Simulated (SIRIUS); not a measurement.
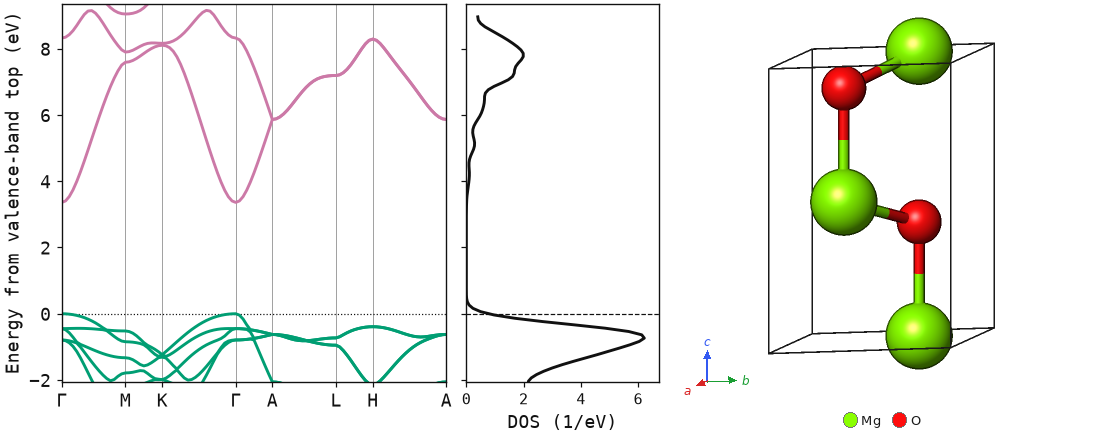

Band structure and density of states, beside the structure. Energies are counted from the top of the valence band. The path runs straight from each named point to the next. The DOS curve is built from the levels of the k mesh with Gaussians 0.55 eV wide, which also blur the band edges; ripples of that width can come from the mesh.

System: wurtzite MgO, space group P6_3mc, 4 atoms in the cell.

```xyz
4
Lattice="3.3078 0.0000 0.0000 -1.6539 2.8646 0.0000 0.0000 0.0000 4.9829" Properties=species:S:1:pos:R:3 pbc="T T T"
Mg    1.6539    0.9549    2.5022
Mg    0.0000    1.9098    0.0108
O     1.6539    0.9549    4.4968
O     0.0000    1.9098    2.0053
```

Level of theory: LDA, all-electron FP-LAPW, no spin polarisation, no spin-orbit coupling, 9×9×6 k mesh; code SIRIUS.

Read off the fundamental gap and say whether it is direct.

Answer. The material is gapped. The gap along this path is 3.36 eV and direct: both edges lie at Γ.

LDA, GGA and most meta-GGA functionals understate gaps. The usual form of MgO is rocksalt.

The LDA band structure behind this (4 atoms in its input) took 8.3 min of wall time on one thread of Arm Neoverse V2. The host was shared, so the time is rough.
